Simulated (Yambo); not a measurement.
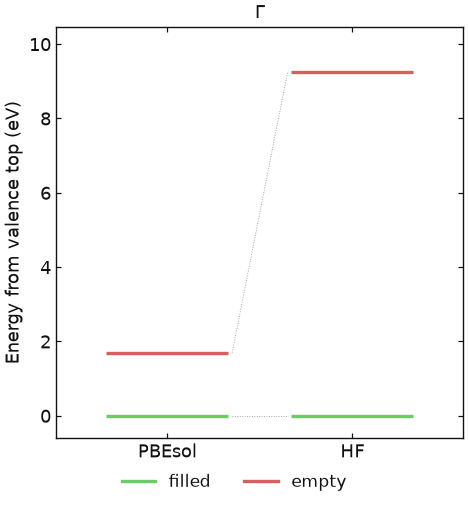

Levels at Γ in PBEsol and in HF, each set counted from its own valence top. Only the states that were corrected are drawn, so degenerate partners can be missing.

System: zincblende GaN, space group F-43m (No. 216), 2 atoms in the primitive cell; cubic a = 4.507 Å. Starting point: PBEsol, PseudoDojo 0.4 SR PBEsol stringent, no spin polarisation, no spin-orbit coupling, 6×6×6 k mesh, 1551 eV cutoff, fixed occupations (Yambo 5.3.0). Many-body step: HF with cutoff of exchange and Vxc 114 Ry.

### By how much does the gap open?

Over the k points that were corrected, the smallest gap goes from 1.70 eV in PBEsol (direct at Γ) to 9.25 eV in HF (direct at Γ), a change of +7.55 eV (+445 %).

| k point | PBEsol direct gap (eV) | HF direct gap (eV) |
| --- | --- | --- |
| Γ | 1.70 | 9.25 |

Hartree-Fock has no screening and overstates gaps by far. The k mesh is thin for exact exchange. The usual form of GaN is wurtzite.

Timing: the Yambo run behind this (2 atoms in its input) needed 3.7 s of wall time on one thread of Arm Neoverse N1. The host was shared with other jobs, which can slow a run. The ground-state run before it isn't counted.
